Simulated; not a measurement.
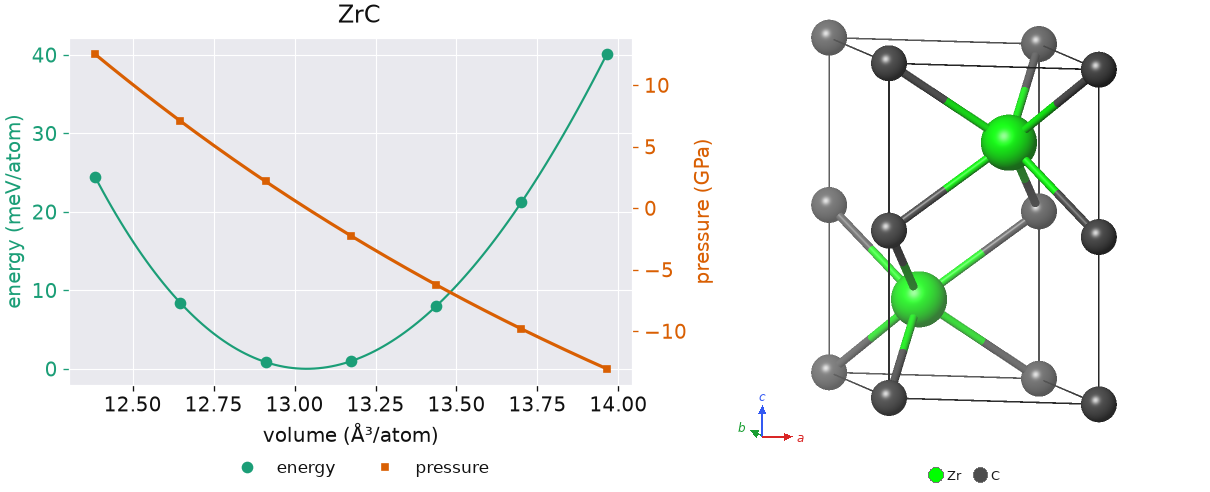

Plotted: energy and pressure against volume for ZrC, space group P6_3/mmc (No. 194). The conventional cell is drawn beside the plot.

Cell as given: a = 3.391 Å, b = 3.391 Å, c = 5.290 Å, α = 90.00°, β = 90.00°, γ = 120.00°; 4 atoms.

Computed with an electronic-structure code: plane-wave DFT, no spin polarisation; energies at scaled volumes of the given cell, shape and fractions fixed, counted from the fit's minimum, third-order Birch-Murnaghan fit. Level: PBE.

k mesh 9×9×5; occupations Fermi–Dirac; smearing width 0.05 eV; potentials built-in PAW; wave cutoff 420 eV; density cutoff 1680 eV.

Tabulate the plotted points.

| volume (Å³/atom) | energy (meV/atom) | pressure (GPa) |
| --- | --- | --- |
| 12.38 | 24.49 | 12.53 |
| 12.65 | 8.41 | 7.09 |
| 12.91 | 0.86 | 2.18 |
| 13.17 | 0.98 | −2.24 |
| 13.44 | 7.98 | −6.23 |
| 13.70 | 21.22 | −9.82 |
| 13.96 | 40.11 | −13.06 |

Note: the atomic fractions, and in a volume scan the shape, are frozen while scaling, which makes layered, chain and framework solids too stiff.

The PBE equation of state behind this (4 atoms in its input) took 4.3 s of wall time on 2 threads of Intel Xeon 6975P-C (Granite Rapids). The host was shared, so the time is rough. The program was a development build.
